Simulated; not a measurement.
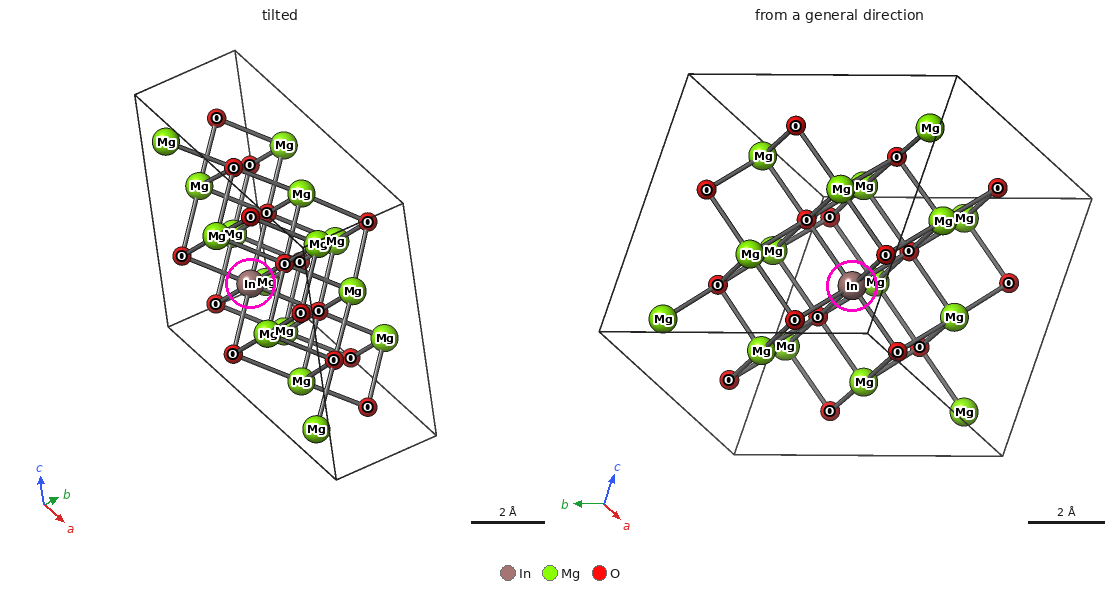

Structure drawing (ball-and-stick), viewed slightly off an axis and from a general direction. One supercell is outlined, and atoms on its boundary appear in each equivalent place. The host is MgO, in a cell of 32 sites, and the cell carries a charge of +1. A ring marks the defect's site.

Q: Identify the point defect.

A: Indium on a magnesium site (a substitutional impurity). It is bonded to six O in an octahedral arrangement at about 2.1 Å.

The atoms were relaxed in the host's cell with DFT PBEsol, scalar-relativistic, plane waves, PAW.

Run time: the PBEsol relaxation behind this (32 atoms in its input) took 12 s (wall time) on 8 threads of Arm Neoverse V1, with a peak memory of 0.81 GiB. The machine was shared with other jobs. The program was a development build.
